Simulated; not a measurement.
# KAlO$_{2}$: what the fields show

```xyz
32
Lattice="7.9129 0.0000 0.0000 0.0000 7.9129 0.0000 0.0000 0.0000 7.9129" Properties=species:S:1:pos:R:3 pbc="T T T"
Al    5.9346    1.9782    1.9782
Al    1.9782    5.9346    1.9782
Al    1.9782    1.9782    5.9346
Al    5.9346    5.9346    5.9346
Al    3.9564    0.0000    0.0000
Al    0.0000    3.9564    0.0000
Al    0.0000    0.0000    3.9564
Al    3.9564    3.9564    3.9564
K     0.0000    0.0000    0.0000
K     3.9564    3.9564    0.0000
K     3.9564    0.0000    3.9564
K     0.0000    3.9564    3.9564
K     1.9782    1.9782    1.9782
K     5.9346    5.9346    1.9782
K     5.9346    1.9782    5.9346
K     1.9782    5.9346    5.9346
O     4.9455    0.9891    0.9891
O     0.9891    4.9455    0.9891
O     0.9891    0.9891    4.9455
O     4.9455    4.9455    4.9455
O     4.9455    2.9673    2.9673
O     0.9891    6.9238    2.9673
O     0.9891    2.9673    6.9238
O     4.9455    6.9238    6.9238
O     6.9238    2.9673    0.9891
O     2.9673    6.9238    0.9891
O     2.9673    2.9673    4.9455
O     6.9238    6.9238    4.9455
O     6.9238    0.9891    2.9673
O     2.9673    4.9455    2.9673
O     2.9673    0.9891    6.9238
O     6.9238    4.9455    6.9238
```

Space group Fd-3m; computed pressure about 6 GPa in this cell.

All numbers below come from DFT, PAW plane waves, PBE.

Core electrons are frozen (PAW), and the valence fields are smoothed inside the atomic spheres.

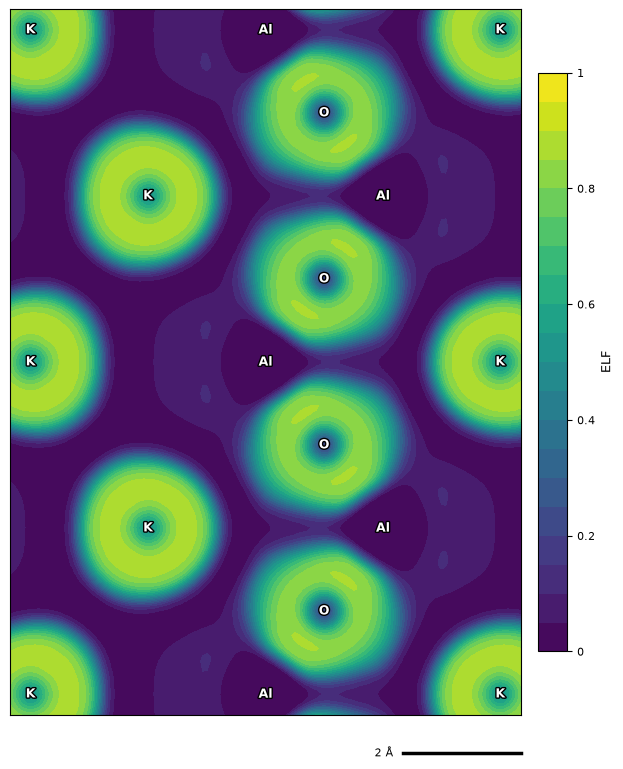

Figure 1. ELF on the (011) plane of the conventional cell.

Read the bonding off the picture.

- The section cuts through Al, K and O sites.
- Al–O (1.71 Å): the ELF peaks at about 0.85 in the valence shell of O, 0.6 Å from its nucleus, and is about 0.80 at the midpoint.
- K–O (3.28 Å): the ELF is about 0 at the midpoint (a largely ionic contact).
- The features right at K lie inside the PAW spheres, where the map follows smoothed inner orbitals and isn't to be read closely.

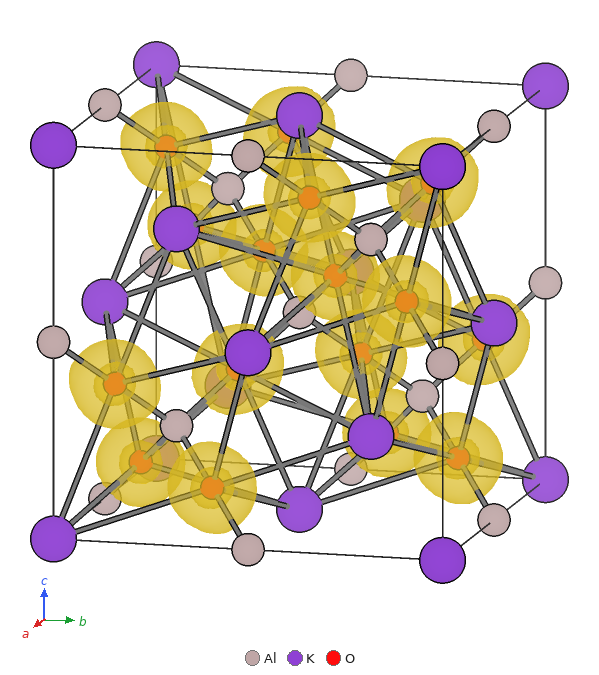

Figure 2. Isosurface of the electron localisation function at 0.75 (yellow), seen slightly off an axis. Core shells are left out. Sticks mark near contacts.

Describe the localisation domains.

The ELF exceeds this value in 16 regions on O in which the atom's valence shell and bonds are merged, counted in one cell of 32 atoms. Any copies at cell faces, edges or corners count once.

How much charge does the calculation move between the atoms?

Electrons move from Al and K towards O. Bader charges: Al +2.53, K +0.85 and O −1.69 e.

The run behind this (8 atoms in its input) took 57 s (wall time) on one thread (processor not recorded). The program was a development build.
